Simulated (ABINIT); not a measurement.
# Dielectric calculation of CaGaSiH (part 3 of 3)

The same run, continued: CaGaSiH (P3m1, 4 atoms in the cell); Kohn-Sham DFT of a periodic cell, PBE, SPMS NC PBE v1.0, no spin polarisation (ABINIT 10.8.3); cutoff 816.34 eV, 4×4×4 k-mesh, fixed occupations. The structure derives from an entry of the Crystallography Open Database. The settings are looser than a standard set-up, so the numbers are not reference values.

Geometry of the input (Å; fractional positions):
```
4.0911  0.0000  0.0000
-2.0455  3.5430  0.0000
0.0000  0.0000  4.7628
Ga 0.0000  0.0000  0.5568
Ca 0.3333  0.6667  0.0000
Si 0.6667  0.3333  0.4337
H  0.0000  0.0000  0.9250
```

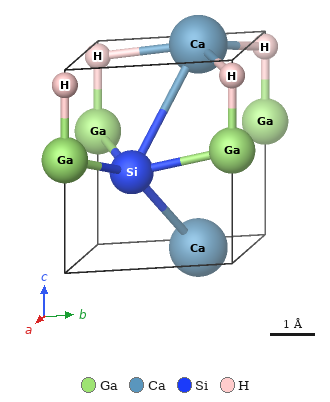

**Figure 1.** The structure as given in the input (ball-and-stick view of the cell of the calculation, seen slightly off an axis).

The program's output, continued
```
     iter   2DEtotal(Ha)        deltaE(Ha) residm    vres2
-ETOT  1  -23.431682719058     -2.343E+01 8.924E-02 0.000E+00
 ETOT  2  -23.626267285262     -1.946E-01 2.438E-02 0.000E+00
 ETOT  3  -23.640136962500     -1.387E-02 6.581E-04 0.000E+00
 ETOT  4  -23.641474373861     -1.337E-03 2.097E-04 0.000E+00
 ETOT  5  -23.641620851719     -1.465E-04 9.903E-06 0.000E+00
 ETOT  6  -23.641637776597     -1.692E-05 3.564E-06 0.000E+00
 ETOT  7  -23.641639826675     -2.050E-06 1.982E-07 0.000E+00
 ETOT  8  -23.641640082601     -2.559E-07 6.459E-08 0.000E+00
 ETOT  9  -23.641640115632     -3.303E-08 8.134E-09 0.000E+00
 ETOT 10  -23.641640120036     -4.404E-09 1.191E-09 0.000E+00
 ETOT 11  -23.641640120649     -6.123E-10 3.556E-10 0.000E+00
 ETOT 12  -23.641640120738     -8.942E-11 4.154E-11 0.000E+00
 ETOT 13  -23.641640120752     -1.381E-11 1.609E-11 0.000E+00
 ETOT 14  -23.641640120754     -2.316E-12 1.910E-12 0.000E+00
 ETOT 15  -23.641640120755     -4.050E-13 7.417E-13 0.000E+00
 ETOT 16  -23.641640120755     -7.816E-14 8.873E-14 0.000E+00
 ETOT 17  -23.641640120755     -2.487E-14 3.453E-14 0.000E+00
 ETOT 18  -23.641640120755     -3.553E-15 4.141E-15 0.000E+00
 ETOT 19  -23.641640120755      1.066E-14 1.617E-15 0.000E+00
 ETOT 20  -23.641640120755      1.776E-14 1.937E-16 0.000E+00
 ETOT 21  -23.641640120755     -3.553E-15 7.594E-17 0.000E+00
 ETOT 22  -23.641640120755      1.776E-14 9.067E-18 0.000E+00
 ETOT 23  -23.641640120755     -3.553E-15 3.576E-18 0.000E+00
 ETOT 24  -23.641640120755     -3.553E-15 9.949E-19 0.000E+00

 At SCF step   24   max residual=  9.95E-19 < tolwfr=  1.00E-18 =>converged.
================================================================================

 ----iterations are completed or convergence reached----

 Mean square residual over all n,k,spin=   56.944E-20; max=  99.487E-20
 dfpt_looppert : ek2=    2.7291370111E+01
          f-sum rule ratio=    1.0018121951E+00
 Expectation of eigenvalue derivatives (hartree) for nkpt=  32  k points:
  (in case of degenerate eigenvalues, averaged derivative)
 kpt#   1, nband= 14, wtk=  0.03125, kpt=  0.0000  0.0000  0.1250 (reduced coord)
   0.00003   -0.00140    0.00007    0.00007    0.00080   -0.00007   -0.00007   -0.00003
  -0.00003    0.03988   -0.20969    0.21260    0.03531    0.03531
 prteigrs : prtvol=0 or 1, do not print more k-points.

 2DEtotal=   -0.2364164012E+02 Ha. Also 2DEtotal=   -0.643321800814E+03 eV
    (  non-var. 2DEtotal :   -2.3641640118E+01 Ha)
================================================================================

 ---- first-order wavefunction calculations are completed ----

 Total localisation tensor (bohr^2) in cartesian coordinates
  WARNING : still subject to testing - especially symmetries.
      direction              matrix element
   alpha     beta       real part   imaginary part
     1        1       3.3418205163   -0.0000000000
     1        2      -1.1576405849    0.0000000000
     1        3       0.0000000000    0.0000000000
     2        1      -1.1576405849    0.0000000000
     2        2       2.0050923099   -0.0000000000
     2        3       0.0000000000    0.0000000000
     3        1       0.0000000000    0.0000000000
     3        2       0.0000000000    0.0000000000
     3        3       1.3532621359   -0.0000000000

 respfn : d/dk was computed, but no 2DTE, so no DDB output.

================================================================================
== DATASET  3 ==================================================================

--- !DatasetInfo
iteration_state: {dtset: 3, }
dimensions: {natom: 4, nkpt: 32, mband: 14, nsppol: 1, nspinor: 1, nspden: 1, mpw: 3682, }
cutoff_energies: {ecut:  30.0, pawecutdg:  -1.0, }
electrons: {nelect:   2.80000000E+01, charge:   0.00000000E+00, occopt:   1.00000000E+00, tsmear:   1.00000000E-02, }
meta: {optdriver: 1, rfelfd: 3, }
...

 mkfilename : getwfk/=0, take file _WFK from output of DATASET   1.

 mkfilename : getddk/=0, take file _1WF from output of DATASET   2.

 Exchange-correlation functional for the present dataset will be:
  GGA: Perdew-Burke-Ernzerhof functional - ixc=11
  J.P.Perdew, K.Burke, M.Ernzerhof, PRL 77, 3865 (1996)

 Real(R)+Recip(G) space primitive vectors, cartesian coordinates (Bohr,Bohr^-1):
 R(1)=  7.7310586  0.0000000  0.0000000  G(1)=  0.1293484  0.0746793  0.0000000
 R(2)= -3.8655293  6.6952931  0.0000000  G(2)=  0.0000000  0.1493587  0.0000000
 R(3)=  0.0000000  0.0000000  9.0003876  G(3)=  0.0000000  0.0000000  0.1111063
 Unit cell volume ucvol=  4.6587539E+02 bohr^3
 Angles (23,13,12)=  9.00000000E+01  9.00000000E+01  1.20000000E+02 degrees
 setup1 : take into account q-point for computing boxcut.

 getcut: wavevector=  0.0000  0.0000  0.0000  ngfft=  40  40  48
         ecut(hartree)=     30.000   => boxcut(ratio)=   2.09843
--------------------------------------------------------------------------------

 ==>  initialize data related to q vector <==

 The list of irreducible perturbations for this q vector is:
    1)    idir= 1    ipert=   6
    2)    idir= 3    ipert=   6

================================================================================

 The perturbation idir=   2  ipert=   6 is
 symmetric of a previously calculated perturbation.
 So, its SCF calculation is not needed.

--------------------------------------------------------------------------------
 Perturbation wavevector (in red.coord.)   0.000000  0.000000  0.000000
 Perturbation : homogeneous electric field along direction   1
 The set of symmetries contains only one element for this perturbation.
 symkpt : not enough symmetry to change the number of k points.

--------------------------------------------------------------------------------

--------------------------------------------------------------------------------

 Initialisation of the first-order wave-functions :
  ireadwf=   0

--- !BeginCycle
iteration_state: {dtset: 3, }
solver: {iscf: 7, nstep: 80, nline: 4, wfoptalg: 0, }
tolerances: {tolvrs: 1.00E-09, }
...

     iter   2DEtotal(Ha)        deltaE(Ha) residm    vres2
-ETOT  1  -785.29668052941     -7.853E+02 8.639E+01 6.742E+04
 ETOT  2  -843.82233940067     -5.853E+01 1.783E+01 5.802E+03
 ETOT  3  -851.47756927383     -7.655E+00 3.133E+00 7.042E+02
 ETOT  4  -852.65436227631     -1.177E+00 5.758E-01 2.658E+01
 ETOT  5  -852.80214762000     -1.478E-01 1.370E-01 8.045E+00
 ETOT  6  -852.82867465322     -2.653E-02 2.107E-02 8.549E-01
 ETOT  7  -852.83327064672     -4.596E-03 6.241E-03 3.689E-02
 ETOT  8  -852.83408919781     -8.186E-04 8.700E-04 2.699E-02
 ETOT  9  -852.83425845109     -1.693E-04 2.941E-04 2.809E-04
 ETOT 10  -852.83429035942     -3.191E-05 3.940E-05 8.509E-04
 ETOT 11  -852.83429732516     -6.966E-06 1.420E-05 2.953E-05
 ETOT 12  -852.83429871661     -1.391E-06 1.849E-06 1.689E-05
 ETOT 13  -852.83429901680     -3.002E-07 6.897E-07 1.046E-06
 ETOT 14  -852.83429907974     -6.294E-08 8.743E-08 2.084E-07
 ETOT 15  -852.83429909282     -1.308E-08 3.323E-08 4.720E-07
 ETOT 16  -852.83429909564     -2.820E-09 4.154E-09 5.525E-07
 ETOT 17  -852.83429909628     -6.402E-10 1.583E-09 3.436E-07
 ETOT 18  -852.83429909638     -9.447E-11 2.012E-10 4.668E-07
 ETOT 19  -852.83429909651     -1.357E-10 5.880E-11 1.910E-07
 ETOT 20  -852.83429909653     -1.739E-11 9.613E-12 6.107E-08
 ETOT 21  -852.83429909652      5.230E-12 3.136E-12 1.075E-08
 ETOT 22  -852.83429909655     -3.013E-11 4.265E-13 4.229E-10

 At SCF step   22       vres2   =  4.23E-10 < tolvrs=  1.00E-09 =>converged.
-open ddk wf file :runo_DS2_1WF13
-open ddk wf file :runo_DS2_1WF14
-open ddk wf file :runo_DS2_1WF15
================================================================================

 ----iterations are completed or convergence reached----

 Mean square residual over all n,k,spin=   26.599E-16; max=  42.646E-14

 2DEtotal=   -0.8528342991E+03 Ha. Also 2DEtotal=   -0.232068035165E+05 eV
    (  non-var. 2DEtotal :   -8.5283429863E+02 Ha)

--------------------------------------------------------------------------------
 Perturbation wavevector (in red.coord.)   0.000000  0.000000  0.000000
 Perturbation : homogeneous electric field along direction   3
 The set of symmetries contains only one element for this perturbation.
 symkpt : not enough symmetry to change the number of k points.

--------------------------------------------------------------------------------

--------------------------------------------------------------------------------

 Initialisation of the first-order wave-functions :
  ireadwf=   0

--- !BeginCycle
iteration_state: {dtset: 3, }
solver: {iscf: 7, nstep: 80, nline: 4, wfoptalg: 0, }
tolerances: {tolvrs: 1.00E-09, }
...

     iter   2DEtotal(Ha)        deltaE(Ha) residm    vres2
-ETOT  1  -174.63165259267     -1.746E+02 9.945E+00 1.715E+05
 ETOT  2  -216.41688349787     -4.179E+01 2.283E+00 3.107E+04
 ETOT  3  -226.08002682388     -9.663E+00 2.424E-01 8.451E+02
 ETOT  4  -226.67260210459     -5.926E-01 5.782E-02 4.273E+01
 ETOT  5  -226.73517289240     -6.257E-02 5.955E-03 1.288E+01
 ETOT  6  -226.74624362793     -1.107E-02 1.135E-03 1.455E+00
 ETOT  7  -226.74802163760     -1.778E-03 1.593E-04 3.284E-02
 ETOT  8  -226.74819928635     -1.776E-04 3.545E-05 9.396E-02
 ETOT  9  -226.74825811600     -5.883E-05 4.936E-06 1.130E-03
 ETOT 10  -226.74826339802     -5.282E-06 1.284E-06 3.492E-04
 ETOT 11  -226.74826429711     -8.991E-07 1.314E-07 2.115E-05
 ETOT 12  -226.74826442642     -1.293E-07 3.457E-08 5.572E-07
 ETOT 13  -226.74826444311     -1.669E-08 3.740E-09 4.144E-06
 ETOT 14  -226.74826444701     -3.897E-09 8.527E-10 4.845E-07
 ETOT 15  -226.74826444739     -3.768E-10 1.210E-10 4.685E-07
 ETOT 16  -226.74826444755     -1.660E-10 2.196E-11 1.370E-07
 ETOT 17  -226.74826444759     -3.172E-11 4.808E-12 1.755E-08
 ETOT 18  -226.74826444759     -2.075E-12 4.323E-13 6.415E-09
 ETOT 19  -226.74826444759     -1.421E-12 1.887E-13 1.668E-10

 At SCF step   19       vres2   =  1.67E-10 < tolvrs=  1.00E-09 =>converged.
-open ddk wf file :runo_DS2_1WF13
-open ddk wf file :runo_DS2_1WF14
-open ddk wf file :runo_DS2_1WF15
================================================================================

 ----iterations are completed or convergence reached----

 Mean square residual over all n,k,spin=   17.771E-16; max=  18.871E-14

 2DEtotal=   -0.2267482644E+03 Ha. Also 2DEtotal=   -0.617013460449E+04 eV
    (  non-var. 2DEtotal :   -2.2674826416E+02 Ha)
================================================================================

 ---- first-order wavefunction calculations are completed ----

 ==> Compute Derivative Database <==
 The violation of the charge neutrality conditions
 by the effective charges is as follows :
    atom        electric field
 displacement     direction
       1               1       -2.173630        0.000000
       1               2        0.000000        0.000000
       1               3        0.000000        0.000000
       2               1       -0.000000        0.000000
       2               2       -2.173630        0.000000
       2               3        0.000000        0.000000
       3               1        0.000000        0.000000
       3               2        0.000000        0.000000
       3               3       -0.051026        0.000000

 Effective charge tensors after
 imposition of the charge neutrality (if requested by user),
 and eventual restriction to some part :
   atom    displacement
         1         1    1.406748E+00    0.000000E+00    0.000000E+00
         1         2    6.476698E-16    1.406748E+00    0.000000E+00
         1         3    0.000000E+00    0.000000E+00    1.252792E+00
         2         1    2.931697E+00    0.000000E+00    0.000000E+00
         2         2    4.426356E-16    2.931697E+00    0.000000E+00
         2         3    0.000000E+00    0.000000E+00    2.616917E+00
         3         1   -3.590122E+00    0.000000E+00    0.000000E+00
         3         2   -1.137583E-15   -3.590122E+00    0.000000E+00
         3         3    0.000000E+00    0.000000E+00   -2.042588E+00
         4         1   -7.483227E-01    0.000000E+00    0.000000E+00
         4         2    4.727769E-17   -7.483227E-01    0.000000E+00
         4         3    0.000000E+00    0.000000E+00   -1.827121E+00
 Now, the imaginary part of the dynamical matrix is zeroed

  Dielectric tensor, in cartesian coordinates,
     j1       j2             matrix element
  dir pert dir pert     real part    imaginary part

   1    6   1    6        27.1206635295        -0.0000000000

   2    6   2    6        27.1206635292        -0.0000000000

   3    6   3    6        13.5500875028        -0.0000000000

  Effective charges, in cartesian coordinates,
  (from electric field response)
   if specified in the inputs, charge neutrality has been imposed
     j1       j2             matrix element
  dir pert dir pert     real part    imaginary part

   1    1   1    6         1.4067484111         0.0000000000
   1    2   1    6         2.9316965388         0.0000000000
   1    3   1    6        -3.5901222342         0.0000000000
   1    4   1    6        -0.7483227157         0.0000000000

   2    1   2    6         1.4067484111         0.0000000000
   2    2   2    6         2.9316965388         0.0000000000
   2    3   2    6        -3.5901222342         0.0000000000
   2    4   2    6        -0.7483227157         0.0000000000

   3    1   3    6         1.2527918962         0.0000000000
   3    2   3    6         2.6169170953         0.0000000000
   3    3   3    6        -2.0425876088         0.0000000000
   3    4   3    6        -1.8271213827         0.0000000000

== END DATASET(S) ==============================================================
================================================================================

 -outvars: echo values of variables after computation  --------
            acell      1.8897261259E+00  1.8897261259E+00  1.8897261259E+00 Bohr
           etotal1    -1.1748826805E+02
           etotal2    -2.3641640121E+01
           etotal3    -2.2674826445E+02
            fcart1     8.7072333124E-30 -1.5081370491E-29 -3.3196760999E-04
                       8.7072333124E-30 -1.5081370491E-29  2.5970225611E-04
                       8.7072333124E-30 -1.5081370491E-29 -4.6857411096E-04
                      -2.6121699937E-29  4.5244111472E-29  5.4083946484E-04
            fcart3     0.0000000000E+00  0.0000000000E+00  0.0000000000E+00
                       0.0000000000E+00  0.0000000000E+00  0.0000000000E+00
                       0.0000000000E+00  0.0000000000E+00  0.0000000000E+00
                       0.0000000000E+00  0.0000000000E+00  0.0000000000E+00
            rprim      4.0911000000E+00  0.0000000000E+00  0.0000000000E+00
                      -2.0455500000E+00  3.5429965294E+00  0.0000000000E+00
                       0.0000000000E+00  0.0000000000E+00  4.7628000000E+00
           strten1     6.8525449105E-06  6.8525450140E-06  3.6425572970E-05
                       0.0000000000E+00  0.0000000000E+00  0.0000000000E+00
           strten3     0.0000000000E+00  0.0000000000E+00  0.0000000000E+00
                       0.0000000000E+00  0.0000000000E+00  0.0000000000E+00
           xangst      0.0000000000E+00  0.0000000000E+00  2.6519270400E+00
                      -6.7800338435E-17  2.3619976863E+00  0.0000000000E+00
                       2.0455500000E+00  1.1809988431E+00  2.0656263600E+00
                       0.0000000000E+00  0.0000000000E+00  4.4055900000E+00
             xred      0.0000000000E+00  0.0000000000E+00  5.5680000000E-01
                       3.3333333333E-01  6.6666666667E-01  0.0000000000E+00
                       6.6666666667E-01  3.3333333333E-01  4.3370000000E-01
                       0.0000000000E+00  0.0000000000E+00  9.2500000000E-01
 Calculation completed.
```

File anaddb.abo
```
.Version 10.8.3 of ANADDB
================================================================================

 -outvars_anaddb: echo values of input variables ----------------------

 Flags :
     dieflag         2
 Miscellaneous information :
         asr         1

================================================================================

 read the DDB information and perform some checks

  ==== Info on the Cryst% object ====
 Real(R)+Recip(G) space primitive vectors, cartesian coordinates (Bohr,Bohr^-1):
 R(1)=  7.7310586  0.0000000  0.0000000  G(1)=  0.1293484  0.0746793  0.0000000
 R(2)= -3.8655293  6.6952931  0.0000000  G(2)=  0.0000000  0.1493587  0.0000000
 R(3)=  0.0000000  0.0000000  9.0003876  G(3)=  0.0000000  0.0000000  0.1111063
 Unit cell volume ucvol=  4.6587539E+02 bohr^3
 Angles (23,13,12)=  9.00000000E+01  9.00000000E+01  1.20000000E+02 degrees
 Time-reversal symmetry is present
 Reduced atomic positions [iatom, xred, symbol]:
    1)    0.0000000  0.0000000  0.5568000  Ga
    2)    0.3333333  0.6666667  0.0000000  Ca
    3)    0.6666667  0.3333333  0.4337000  Si
    4)    0.0000000  0.0000000  0.9250000   H

 DDB file with 3 blocks has been read.

================================================================================

 Dielectric Tensor and Effective Charges

 anaddb : Zero the imaginary part of the Dynamical Matrix at Gamma,
   and impose the ASR on the effective charges

 The violation of the charge neutrality conditions
 by the effective charges is as follows :
    atom        electric field
 displacement     direction
       1               1       -2.173630        0.000000
       1               2        0.000000        0.000000
       1               3        0.000000        0.000000
       2               1       -0.000000        0.000000
       2               2       -2.173630        0.000000
       2               3        0.000000        0.000000
       3               1        0.000000        0.000000
       3               2        0.000000        0.000000
       3               3       -0.051026        0.000000

 Effective charge tensors after
 imposition of the charge neutrality (if requested by user),
 and eventual restriction to some part :
   atom    displacement
         1         1    1.406748E+00    0.000000E+00    0.000000E+00
         1         2    7.140856E-17    1.406748E+00    0.000000E+00
         1         3    0.000000E+00    0.000000E+00    1.252792E+00
         2         1    2.931697E+00    0.000000E+00    0.000000E+00
         2         2   -1.343968E-17    2.931697E+00    0.000000E+00
         2         3    0.000000E+00    0.000000E+00    2.616917E+00
         3         1   -3.590122E+00    0.000000E+00    0.000000E+00
         3         2   -6.598778E-17   -3.590122E+00    0.000000E+00
         3         3    0.000000E+00    0.000000E+00   -2.042588E+00
         4         1   -7.483227E-01    0.000000E+00    0.000000E+00
         4         2    8.018898E-18   -7.483227E-01    0.000000E+00
         4         3    0.000000E+00    0.000000E+00   -1.827121E+00
 Now, the imaginary part of the dynamical matrix is zeroed

================================================================================

 anaddb : the run completed successfully.
```

Cost: the ABINIT run behind this (4 atoms in its input) took 23 min of wall time on one thread of Intel Xeon Platinum 8175M (Skylake/Cascade Lake). The host was shared with other jobs.
